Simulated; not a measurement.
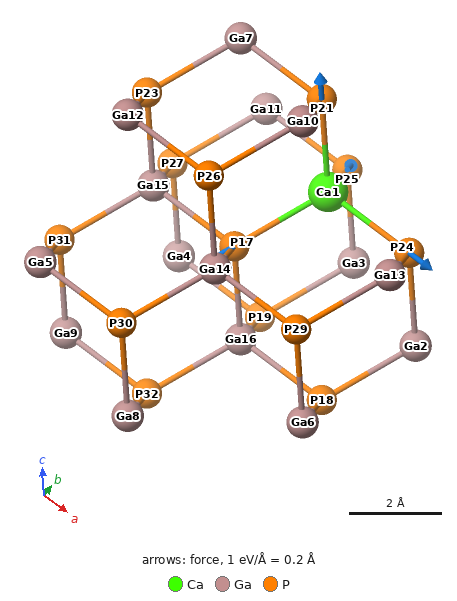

Starting geometry of a defect cell of composition CaGa₁₅P₁₆ with the computed forces as blue arrows. The picture is a ball-and-stick view of the atoms within 5.0 Å of the atom that moves most (axes of the cell of the calculation (origin shifted)), seen slightly off an axis.

Computed with DFT PBE, scalar-relativistic, plane waves, PAW.

The input:
```yaml
crystal:
  lattice:
    - [-5.5051169637, -5.5051169637, 5.5051169637]
    - [5.5051169637, 5.5051169637, 5.5051169637]
    - [-5.5051169637, 5.5051169637, -5.5051169637]
  atoms:
    - { symbol: Ca, position: [0.25, 0.5, 0.25], spin: 0.2 }
    - { symbol: Ga, position: [0.5, 0.5, 0.0] }
    - { symbol: Ga, position: [0.25, 0.75, 0.0] }
    - { symbol: Ga, position: [0.75, 0.5, 0.75] }
    - { symbol: Ga, position: [0.5, 0.75, 0.75] }
    - { symbol: Ga, position: [0.25, 0.0, 0.75] }
    - { symbol: Ga, position: [0.0, 0.5, 0.5] }
    - { symbol: Ga, position: [0.75, 0.75, 0.5] }
    - { symbol: Ga, position: [0.5, 0.0, 0.5] }
    - { symbol: Ga, position: [0.25, 0.25, 0.5] }
    - { symbol: Ga, position: [0.0, 0.75, 0.25] }
    - { symbol: Ga, position: [0.75, 0.0, 0.25] }
    - { symbol: Ga, position: [0.5, 0.25, 0.25] }
    - { symbol: Ga, position: [0.0, 0.0, 0.0] }
    - { symbol: Ga, position: [0.75, 0.25, 0.0] }
    - { symbol: Ga, position: [0.0, 0.25, 0.75] }
    - { symbol: P, position: [0.0, 0.25, 0.0], spin: 0.2 }
    - { symbol: P, position: [0.25, 0.25, 0.75] }
    - { symbol: P, position: [0.0, 0.5, 0.75] }
    - { symbol: P, position: [0.5, 0.25, 0.5] }
    - { symbol: P, position: [0.25, 0.5, 0.5], spin: 0.2 }
    - { symbol: P, position: [0.0, 0.75, 0.5] }
    - { symbol: P, position: [0.75, 0.25, 0.25] }
    - { symbol: P, position: [0.5, 0.5, 0.25], spin: 0.2 }
    - { symbol: P, position: [0.25, 0.75, 0.25], spin: 0.2 }
    - { symbol: P, position: [0.0, 0.0, 0.25] }
    - { symbol: P, position: [0.75, 0.5, 0.0] }
    - { symbol: P, position: [0.5, 0.75, 0.0] }
    - { symbol: P, position: [0.25, 0.0, 0.0] }
    - { symbol: P, position: [0.75, 0.75, 0.75] }
    - { symbol: P, position: [0.5, 0.0, 0.75] }
    - { symbol: P, position: [0.75, 0.0, 0.5] }
  host:
    lattice:
      - [0.0, 2.7525584819, 2.7525584819]
      - [2.7525584819, 0.0, 2.7525584819]
      - [2.7525584819, 2.7525584819, 0.0]
    atoms:
      - { symbol: Ga, position: [0.0, 0.0, 0.0] }
      - { symbol: P, position: [0.25, 0.25, 0.25] }
basis:
  ecutwfc: 420
  xc_grid: 2
kpoints:
  mp_grid: { grid: [2, 2, 2], shift: [0.5, 0.5, 0.5] }
hamiltonian:
  xc: pbe
scf:
  occupations: { method: gaussian, width: 0.02 }
  lower_state_search: "off"
output:
  forces: true
  stress: false
  eigenvalues: true
  populations: true
  charged_corrections:
    defect_position: [0.25, 0.5, 0.25]
    epsilon: [[12.8489, 0.0, 0.0], [0.0, 12.8489, 0.0], [0.0, 0.0, 12.8489]]
  write_density: true
  write_potential: true
  elf: true
  volumetric_format: npy
magnetization:
  spin_polarized: true
relax:
  adjacent_minimum: "off"
  f_tol: 0.03
  max_steps: 40
```

Launched with:
```bash
dft run input.yaml --threads 8 --pin off --max-ram 16384MiB --backend cpu --events-out ev --progress --plain --runs-dir out
```

### Is this structure relaxed? If not, where do the atoms go?

It isn't relaxed: the largest force vector, on P atoms, is 3.48 eV/Å. The atoms end up moving mostly along the starting forces (cosine between the two patterns 0.93). After 2 accepted moves (3 points after the start) the energy has fallen by 1.861 eV per cell of the calculation. Largest force component: 2 eV/Å at the start, 0.025 eV/Å at the end. 1 step only repeated the SCF at the same geometry. The largest moves, 0.30 Å, are those of P17, P21, P24 and P25. P17 goes along [−1 −1 −1]. Largest moves by element: P 0.30 Å, Ga 0.06 Å. Ca stays in place. The lattice vectors keep their values. Near-neighbour distances that change, for instance: Ca1–P17 2.384 → 2.685 Å, Ga10–P21 2.384 → 2.339 Å, Ga12–P23 2.384 → 2.359 Å, Ga10–P18 2.384 → 2.367 Å. Bond angles that change, for instance: P17–Ga15–P31 109.5° → 103.2°, Ca1–P24–Ga2 109.5° → 103.5°, Ga2–P24–Ga8 109.5° → 114.7°. Cost: 110 s on 8 threads of Arm Neoverse N1 (shared host), peak memory 2.4 GiB.
